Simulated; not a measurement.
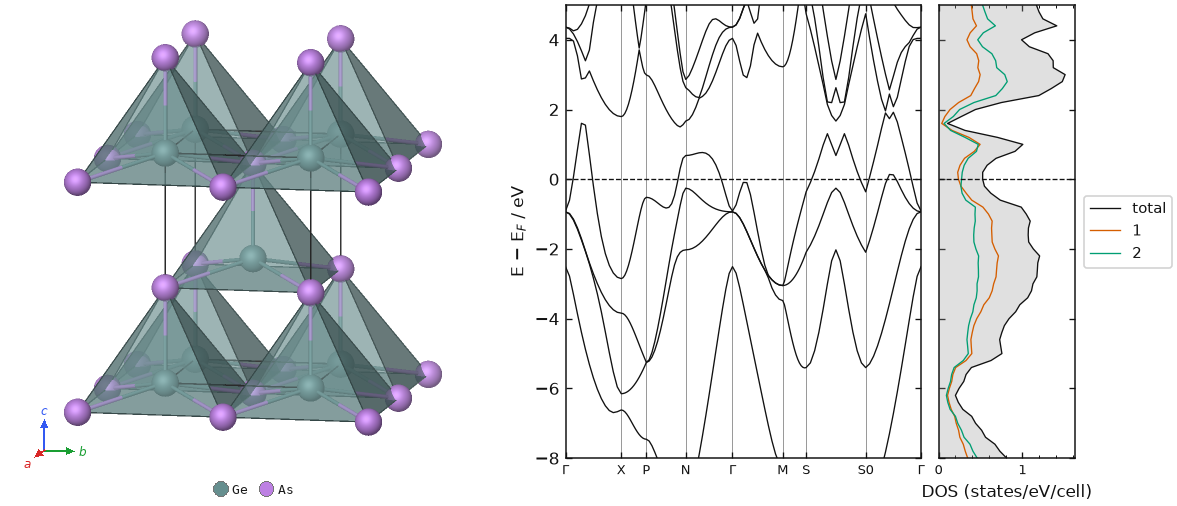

Band structure and density of states, beside the structure. Energies are counted from the Fermi level. The path runs straight from each named point to the next. The partial curves are projected on atomic shells.

Calculation on GeAs, space group I4mm, 2 atoms in the cell.

Level of theory: DFT, PBE, all-electron LAPW, scalar-relativistic, no spin polarisation, 14×14×14 k mesh, Fermi-Dirac smearing of 0.05 eV.

Question: Assign each number in the legend. The candidates: As, Ge.

Answer: 1 is As; 2 is Ge.

Question: Does this material conduct, going by its bands?

Answer: A metal: 2 bands cross the Fermi level along this path.

The atoms aren't at rest in this cell (largest force 0.7 eV/Å), so the relaxed material can differ.

Cost: the run behind this (2 atoms in its input) took 2.6 min (wall time) on one thread of Arm Neoverse V1. The host was shared with other jobs. The program was a development build.
